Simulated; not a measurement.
A series of calculations on CsH

Part 1: Relaxation

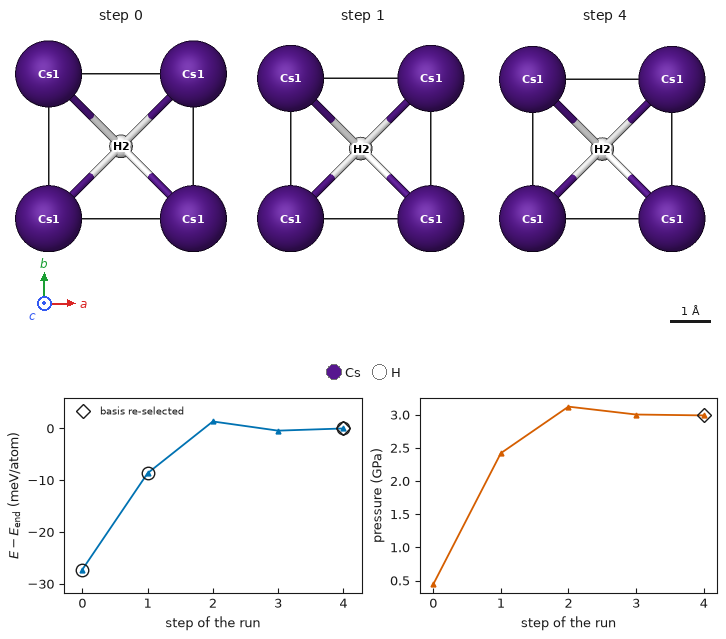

Frames of a relaxation of solid CsH (set up in Pm-3m), marked on the history of the run. A ball-and-stick model of the cell of the calculation, seen along the c axis.

Case: relaxed at 3 GPa.

Method: DFT PBEsol, scalar-relativistic, plane waves, PAW. Settings: plane-wave cutoff 420 eV; k-point mesh 8 × 8 × 8; occupations gaussian; smearing width 0.02 eV; target pressure 3 GPa; no spin polarisation; cell and atoms relaxed; force threshold 0.008 eV/Å; at most 50 steps.

### What happens along the run?

Over 3 accepted moves (4 points after the start) the energy rises by 27.2 meV per atom. With the target pressure of 3 GPa, the enthalpy E + pV changes by −24.4 meV per atom. All forces vanish by symmetry, so only the cell relaxes. The pressure goes from 0.44 to 2.99 GPa. The SCF was repeated once at an unchanged geometry on a basis and grid sized afresh for the cell, which shifted the energy by 0.4 meV per atom at most. No atom moves by more than 0.005 Å relative to the cell. The drawn cell changes as follows: a = b = c 3.690 → 3.549 Å (−3.8 %); the volume changes by −11.0 %. Some distances before and after: Cs1–Cs1 3.690 → 3.549 Å, Cs1–H2 3.195 → 3.074 Å. The space group stays Pm-3m (No. 221). From step 0 to 1: volume −9.0 %, energy +18.6 meV per atom. From step 1 to 4: volume −2.2 %, energy +8.6 meV per atom.

```json
{"step": "0", "E − E(0), meV/atom": "0.00", "pressure, GPa": "0.44", "volume, Å³/atom": "25.115", "note": ""}
{"step": "1", "E − E(0), meV/atom": "18.60", "pressure, GPa": "2.42", "volume, Å³/atom": "22.852", "note": ""}
{"step": "2", "E − E(0), meV/atom": "28.59", "pressure, GPa": "3.12", "volume, Å³/atom": "22.266", "note": ""}
{"step": "3", "E − E(0), meV/atom": "26.82", "pressure, GPa": "3.00", "volume, Å³/atom": "22.360", "note": ""}
{"step": "4", "E − E(0), meV/atom": "27.24", "pressure, GPa": "2.99", "volume, Å³/atom": "22.360", "note": "same geometry, new basis"}
```

Part 2: Relaxation

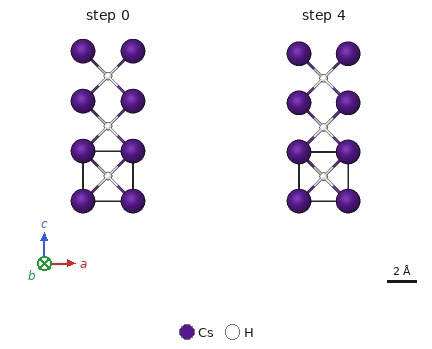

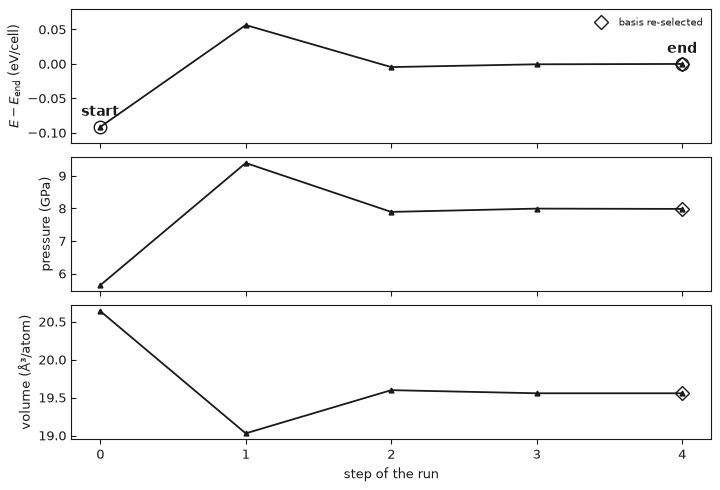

First and last geometry of a relaxation of solid CsH (set up in Pm-3m), with the history of the run. A ball-and-stick model of the cell of the calculation, repeated 1 × 1 × 3 with one cell outlined, seen along the b axis.

Case: relaxed at 8 GPa.

These are results of an electronic-structure code, DFT PBEsol, scalar-relativistic, plane waves, PAW, not measurements.

Input
```yaml
crystal:
  lattice:
    - [3.4560963501, 0.0, 0.0]
    - [0.0, 3.4560963501, 0.0]
    - [0.0, 0.0, 3.4560963501]
  atoms:
    - { symbol: Cs, position: [0.0, 0.0, 0.0] }
    - { symbol: H, position: [0.5, 0.5, 0.5] }
basis:
  ecutwfc: 420
kpoints:
  mp_grid: { grid: [8, 8, 8] }
hamiltonian:
  xc: pbesol
scf:
  occupations: { method: gaussian, width: 0.02 }
output:
  forces: true
  stress: true
  eigenvalues: true
relax:
  adjacent_minimum: "off"
  f_tol: 0.008
  max_steps: 50
  cell: { stress_tol: 0.08, p_target: 8.0 }
```

Run as
```bash
dft run input.yaml --threads 1 --pin off --max-ram 1331MiB --backend cpu --events-out ev --progress --plain --runs-dir out
```

Question: What do the curves and the structures tell?

Answer: It converged. After 3 accepted moves (4 points after the start) the energy has risen by 91.4 meV per cell of the calculation. With the target pressure of 8 GPa, the enthalpy E + pV changes by −16.7 meV per cell of the calculation. All forces vanish by symmetry, so only the cell relaxes. The pressure goes from 5.64 to 7.99 GPa. The SCF was repeated once at an unchanged geometry on a basis and grid sized afresh for the cell, which shifted the energy by 0.5 meV per cell of the calculation at most. The atoms keep their places relative to the cell (all moves are under 0.005 Å). The drawn cell changes as follows: a = b = c 3.456 → 3.395 Å (−1.8 %); the volume changes by −5.2 %. Near-neighbour distances that change, for instance: Cs1–Cs1 3.456 → 3.395 Å, Cs1–H2 2.993 → 2.940 Å. The space group stays Pm-3m (No. 221). The run took about 4 core-seconds on a shared host.

Part 3: Series

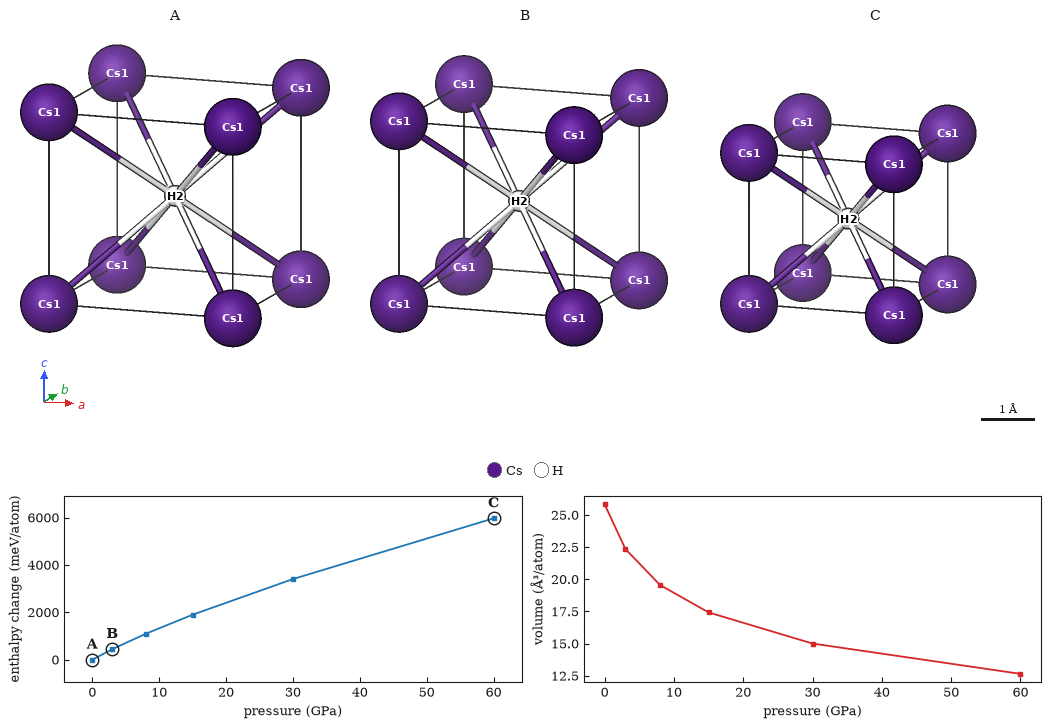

Members of a series of calculations on solid CsH (set up in Pm-3m), marked on the first curve. Style: ball-and-stick. Shown: the cell of the calculation, slightly off an axis.

Method: DFT PBEsol, scalar-relativistic, plane waves, PAW. Set-up: plane-wave cutoff 420 eV; occupations gaussian; smearing width 0.02 eV; no spin polarisation. The k-mesh is chosen for each cell (8×8×8, 10×10×10).

Question: How does the crystal respond to pressure?

Answer: The structure is relaxed at several pressures. A (pressure 0.0 GPa): enthalpy change 0.0 meV/atom, volume 25.84 Å³ per atom. B (pressure 3.0 GPa): enthalpy change 447 meV/atom, volume 22.36 Å³ per atom. C (pressure 60.0 GPa): enthalpy change 5968 meV/atom, volume 12.65 Å³ per atom. The rest compares A with C. The drawn cell changes as follows: a = b = c 3.725 → 2.936 Å (−21.2 %); the volume changes by −51.0 %. Among the bonded contacts that change: Cs–H 3.226 → 2.543 Å.
